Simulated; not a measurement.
System: wurtzite GaAs, space group P6_3mc, 4 atoms in the cell.

Space group P6_3mc (No. 186). a = 3.994 Å, b = 3.994 Å, c = 6.586 Å, α = 90.00°, β = 90.00°, γ = 120.00°
| atom | site | symmetry | x | y | z |
| --- | --- | --- | --- | --- | --- |
| As | 2b | 3m. | 0.6667 | 0.3333 | 0.8740 |
| Ga | 2b | 3m. | 0.6667 | 0.3333 | 0.5000 |

Method: PBEsol, all-electron LAPW, no spin polarisation, no spin-orbit coupling, 6×6×3 k mesh.

What does the calculation give for the electronic structure? The path is Γ–M–K–Γ–A–L–H–A.

A semiconductor. The gap along this path is 0.40 eV and direct: both edges lie at Γ. Two bands meet at the valence-band top at Γ: it is doubly degenerate (spin aside). The next level lies only 0.19 eV lower. The top valence band spans 2.9 eV and the lowest conduction band 2.5 eV. The direct gaps are 0.40 eV at Γ, 3.73 eV at H and 2.08 eV at A.

Spin-orbit coupling is left out, which matters for As. LDA, GGA and most meta-GGA functionals understate gaps. The usual form of GaAs is zincblende.

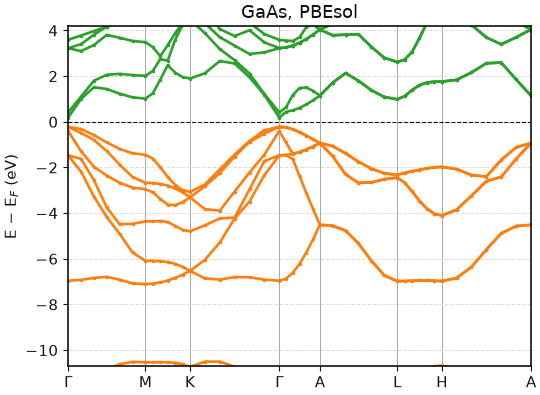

Band structure. Energies are counted from the Fermi level. The path runs straight from each named point to the next. The path has few k points, so lines between them are rough.

Run time: the PBEsol band structure behind this (4 atoms in its input) took 13 s on 2 threads of Intel Xeon 6975P-C (Granite Rapids), with a peak memory of 0.45 GiB. Launch command: `dft run input.yaml --threads 2 --pin off --max-ram 8192MiB --backend cpu --events-out ev --progress --plain --runs-dir out`. The host was shared, and the program was a development build.
